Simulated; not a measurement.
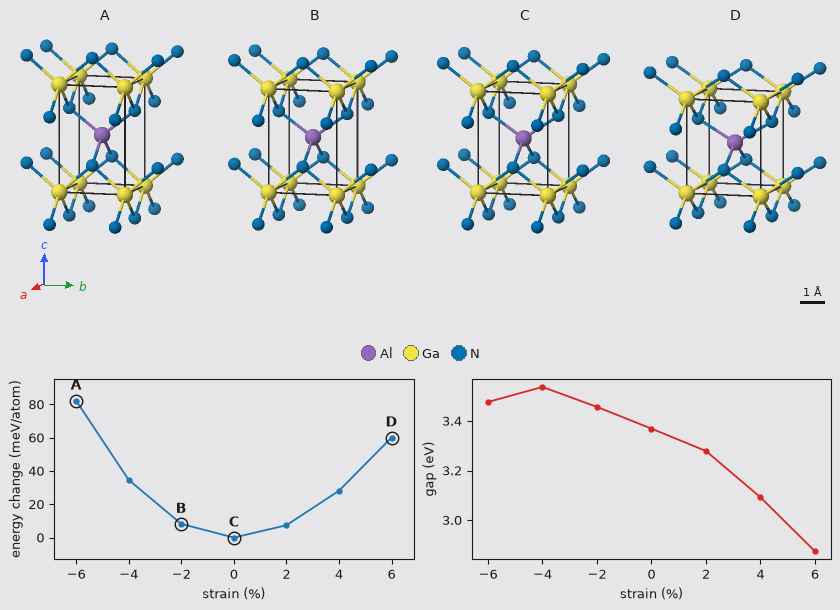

Members of a series of calculations on crystalline AlGaN$_{2}$ (set up in P-4m2), marked on the first curve. The picture is a ball-and-stick view of the cell of the calculation, seen slightly off an axis.

All numbers below come from DFT r2SCAN, scalar-relativistic, plane waves, PAW. (plane-wave cutoff 500 eV; k-point mesh 8 × 8 × 6; occupations gaussian; smearing width 0.02 eV; no spin polarisation)

Question: Which kind of strain is it, and how does the structure respond?

Answer: Biaxial strain in the a–b plane, c and atoms relaxed. A (strain −6.0 %): energy change 82.2 meV/atom, volume 10.19 Å³ per atom, gap 3.48 eV. B (strain −2.0 %): energy change 8.2 meV/atom, volume 10.68 Å³ per atom, gap 3.46 eV. C (strain 0.0 %): energy change 0.0 meV/atom, volume 10.89 Å³ per atom, gap 3.37 eV. D (strain 6.0 %): energy change 60.1 meV/atom, volume 11.36 Å³ per atom, gap 2.87 eV. The rest compares A with D. The volume changes by +11.5 %, with a = b 2.950 → 3.327 Å (+12.8 %), c 4.681 → 4.105 Å (−12.3 %). Near-neighbour distances before and after: Ga–N 1.911 → 1.984 Å, Al–N 1.855 → 1.927 Å.

Wall times with 4 atoms in the input, where recorded: r2SCAN single point, 9.5 s on one thread of Intel Xeon Platinum 8375C (Ice Lake); r2SCAN cell relaxation (6 runs), 77 s to 2 min each on one thread of Intel Xeon at 2.5 GHz (Skylake/Cascade Lake). Each time covers all that its run computed. The hosts were shared, and the program was a development build.
